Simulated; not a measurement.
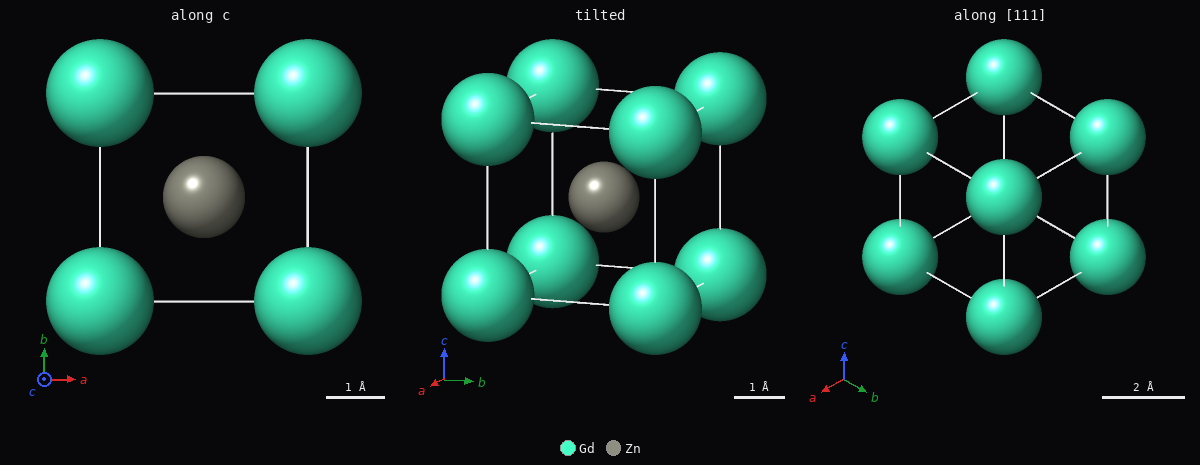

Spheres-only representation of a periodic structure, projected along the c axis, slightly off an axis and along [111]. The parallelepiped is the conventional unit cell.

> Determine the stoichiometry.

GdZn. The cell holds 1 Gd, 1 Zn, counting shared atoms by their share.

> To which lattice type does it belong?

Primitive cubic.

> Give the prototype.

Caesium chloride (CsCl, B2) type.

Origin of the cell: a structure as deposited in the Crystallography Open Database. Earlier steps of the study, as a rule a relaxation of our own, may have changed the cell and positions, so they can lie some per cent off the listed ones. It was the input of a calculation with the program.

Timing: a run of the calculation behind this (2 atoms in its input) took 2.3 min (wall time) on 2 threads of Arm Neoverse V2, with a peak memory of 0.92 GiB. The host was shared, so the time is rough. The program was a development build.
